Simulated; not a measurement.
Single-point calculation, with input and output: Pt

Pt (Im-3m, 1 atom in the cell), computed with DFT, PBE, plane waves, PAW, no spin polarisation.

The structure derives from a Materials Project entry. Some settings of this run were made unusual or wrong on purpose. Figures and captions count atoms from 1; the log counts them from 0 in places.

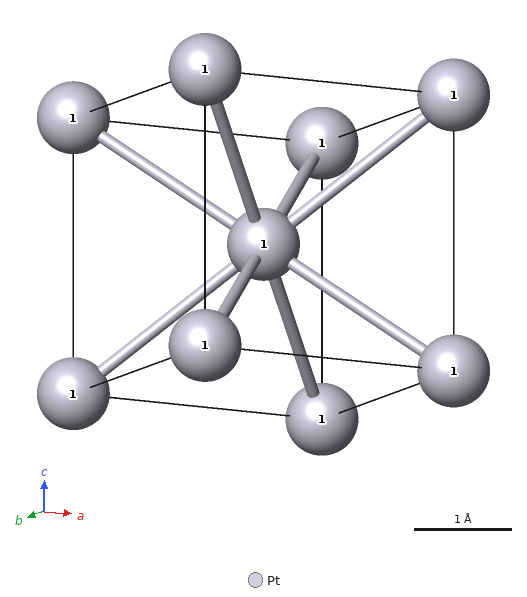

The structure as given in the input (ball-and-stick view of the cell 2 times as large as that of the calculation, set on its symmetry axes, seen at an oblique angle; atoms are numbered from 1 in the order of the input).

Input
```yaml
crystal:
  lattice:
    - [-1.4574824, 1.4574824, 1.4574824]
    - [1.4574824, -1.4574824, 1.4574824]
    - [1.4574824, 1.4574824, -1.4574824]
  atoms:
    - { symbol: Pt, position: [0.0, 0.0, 0.0] }
basis:
  ecutwfc: 420
kpoints:
  mp_grid: { grid: [22, 22, 22] }
hamiltonian:
  xc: pbe
scf:
  occupations: { method: gaussian, width: 0.15 }
  convergence: { dr2_threshold: 1.0e-16 }
  max_iter: 50
output:
  forces: true
  eigenvalues: true
  stress: true
```

Launch command:
```bash
dft run input.yaml --threads 1 --pin off --max-ram 2560MiB --backend cpu --events-out ev --progress --plain --runs-dir out
```

Output
```
Engine: dft, aarch64-unknown-linux-gnu
Pseudopotentials: kind: paw
Pseudopotential: Pt, paw, valence charge 18, recommended cutoff 420 eV (normal), Pt.paw
Functional definition: PBE
  parameter kappa = 0.804
  parameter beta = 0.06672455060314922
  exchange = pbe_x(kappa = kappa, mu = beta*pi^2/3)
  correlation = pbe_c(beta = beta)
Crystal: 1 atoms, lattice volume = 12.384 Å³
Basis set: ecut = 420 eV, 225 PW (Γ), exchange–correlation on 36×36×36 points (8 copies of the dense FFT grid, shifted against one another)
Bands: 13, of which v1, the nominal top of the filled ones, is band 9 counted from 1 (8 counted from 0)
Symmetry: 48 space group operations
Space group: Im-3m (ITA 229), of the structure as read, at distance tolerance 2.3e-5 Å
k-points: 328 of 10648
Non-local potential: Pt, projectors of the file, l = 0: 3, l = 1: 2, l = 2: 2, l = 3: 1
PAW form: soft (Blöchl's): semilocal exchange-correlation on the pseudo side does not see the compensation charge
PAW one-centre angular grid: Pt, 590 points (default); XC on 64 Gauss nodes
Initial density: superposition of atomic densities (neutral atoms: chi_scale 0, normalization atom), corrected by the library's trained network
Initial wavefunctions: pseudopotential atomic-orbital guess
Functional: x = pbe(κ = 0.804, μ = 0.2195149727645171), c = pbe(β = 0.06672455060314922)
SCF iter   1: F=—  HF=-12521.985043 eV  |F-HF|=—  |Δ(HF+E_count)|=         —  Δρ=4.67e-3  dr2=5.96e-4  ethr=1.77e-3  ⟨swp⟩=5.0  Hψ=23407  notcnv=0
preconditioner: auto → none  [metal: Δε(μ)=0.025 eV  Ē_g=16.533 eV  σ=0.150 eV  W_gap=0.09  n_scr=0 (ndim 8)  ℏωp=33.4 eV  f_vac=0.000  D(μ)=0.78/eV (n_scr^D=12)]
SCF iter   2: F=—  HF=-12521.984618 eV  |F-HF|=—  |Δ(HF+E_count)|=   4.25e-4  Δρ=2.30e-3  dr2=1.20e-4  ethr=3.31e-6  ⟨swp⟩=2.0  Hψ=7824  notcnv=0
SCF iter   3: F=—  HF=-12521.984601 eV  |F-HF|=—  |Δ(HF+E_count)|=   1.73e-5  Δρ=6.75e-4  dr2=1.73e-5  ethr=6.64e-7  ⟨swp⟩=2.4  Hψ=5735  notcnv=0
SCF iter   4: F=—  HF=-12521.984598 eV  |F-HF|=—  |Δ(HF+E_count)|=   2.20e-6  Δρ=5.27e-5  dr2=1.58e-7  ethr=9.62e-8  ⟨swp⟩=2.0  Hψ=5852  notcnv=0
SCF iter   5: F=—  HF=-12521.984597 eV  |F-HF|=—  |Δ(HF+E_count)|=   1.41e-6  Δρ=7.15e-6  dr2=1.40e-9  ethr=8.78e-10  ⟨swp⟩=2.2  Hψ=5837  notcnv=0
SCF iter   6: F=—  HF=-12521.984597 eV  |F-HF|=—  |Δ(HF+E_count)|=   1.11e-9  Δρ=1.34e-6  dr2=1.92e-10  ethr=7.80e-12  ⟨swp⟩=2.4  Hψ=6933  notcnv=0
SCF iter   7: F=—  HF=-12521.984597 eV  |F-HF|=—  |Δ(HF+E_count)|=  6.00e-11  Δρ=2.13e-7  dr2=3.72e-12  ethr=1.06e-12  ⟨swp⟩=2.2  Hψ=5505  notcnv=0
SCF iter   8: F=—  HF=-12521.984597 eV  |F-HF|=—  |Δ(HF+E_count)|=  5.46e-12  Δρ=3.70e-8  dr2=1.58e-13  ethr=2.07e-14 (applied; sched 1.00e-12)  ⟨swp⟩=1.2  Hψ=4467  notcnv=0  defer=8
SCF iter   9: F=—  HF=-12521.984597 eV  |F-HF|=—  |Δ(HF+E_count)|=  9.09e-12  Δρ=2.35e-9  dr2=5.90e-16  ethr=8.76e-16 (applied; sched 1.00e-12)  ⟨swp⟩=2.1  Hψ=5850  notcnv=0  defer=30
SCF iter  10: F=-12521.984597 eV  HF=-12521.984597 eV  |F-HF|=1.82e-12  |Δ(HF+E_count)|=  1.82e-12  Δρ=1.04e-10  dr2=4.41e-19  ethr=1.00e-12  ⟨swp⟩=2.7  Hψ=9191  notcnv=0
SCF 1 converged in 10 iterations: F = -12521.984597 eV  dr2 = 4.41e-19
  greatest PAW one-centre occupation: 1.000 electrons in one spin orbital (limit 2), on the Pt atom at site 0 (counted from 0), in its partial waves of l = 0
```

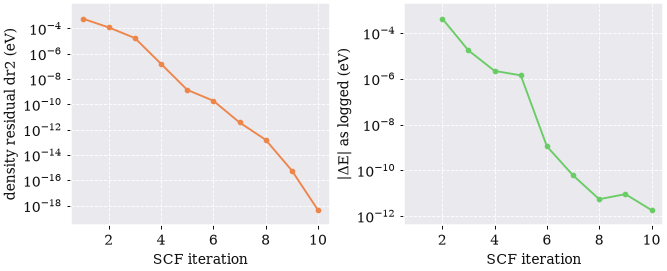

Convergence of the self-consistent field: density residual dr2 and size of the energy change against the SCF iteration. The residual falls at every step.

```
SCF converged after 10 iterations
Free energy (F): -12521.984597 eV
Harris-Foulkes:  -12521.984597 eV  (|F-HF|=1.82e-12)
Internal energy: -12521.975791 eV  (E = F + TS)
E sigma→0 (E₀):  -12521.980194 eV
Entropy (-TS):   -0.008806 eV (-8.806 meV/atom)
Fermi energy:    29.792270 eV
--- Per-component energies (eV) ---
  E_band       = -25.108152
  E_kinetic    = 649.500622
  E_local      = -1201.039832  (includes V_loc(G=0)·N_el)
  E_nonlocal   = 200.976845
  E_hartree    = 462.185084
  E_xc         = -265.761288
  E_vxc        = -308.230807  (∫ρ·V_xc dr)
  E_paw        = -9455.488450  (= ΣΔE_a)
  E_vpaw       = -290.685362  (= ΣTr[D̂ρ^β])
  E_aug_tail   = 0.000213  (compensation charges beyond the density's cutoff)
  E_ewald      = -2912.348986
  E_smearing   = -0.008806  (= −TS)
  E_closure    = -0.000000  (closes the sum)
  Σ components = -12521.984597   (vs F -12521.984597, Δ=0.00e0)
--- Forces (eV/Å), atoms counted from 1 ---
  atom   1  Pt    -0.00000000    -0.00000000     0.00000000
  max |Σ_I F_I| component: 6.27e-32 eV/Å
--- Stress (GPa, compression-positive) ---
      112.277124       0.000000      -0.000000
       -0.000000     112.277124       0.000000
        0.000000      -0.000000     112.277124
  P = ⅓ Tr σ = 112.2771 GPa (1122.771 kbar)
--- Band table (eV; the first three rows and the last of 328) ---
  k-point 0: bands = ["-69.0876", "-22.9112", "-22.9112", "-22.9112", "17.5899", "24.7757", "24.7757", "24.7757", "28.3016", "28.3016", "46.5699", "46.5699", "46.5699"]
  k-point 1: bands = ["-69.0857", "-22.9324", "-22.9182", "-22.9112", "17.6994", "24.7247", "24.7740", "24.8722", "28.2272", "28.3045", "46.6423", "46.7391", "46.7492"]
  k-point 2: bands = ["-69.0801", "-22.9937", "-22.9386", "-22.9112", "18.0195", "24.5786", "24.7631", "25.1594", "28.0386", "28.3146", "46.8260", "47.2192", "47.2385"]
  k-point 327: bands = ["-68.9184", "-23.6288", "-23.6288", "-23.6288", "20.8777", "20.8777", "30.7029", "30.7029", "30.7029", "38.1691", "38.1691", "38.1691", "46.5841"]
```

Outcome

- outcome: converged
- space group (tolerance 0.01 Å): Im-3m (229)
- electrons treated: 18
- free energy: −12521.9846 eV
- Fermi energy: 29.792 eV
- gap on the k-point mesh: none (metallic)
- pressure: 112.28 GPa
- largest force (length of the vector): under 0.001 eV/Å
- hardware: 1 thread of Arm Neoverse V1, 24 GiB of memory available, shared host
- wall time: 4.2 s
- peak memory: 0.31 GiB

A setting was made wrong on purpose: an extremely tight threshold (`scf.convergence.dr2_threshold`). The threshold was met all the same, at the cost of more iterations.
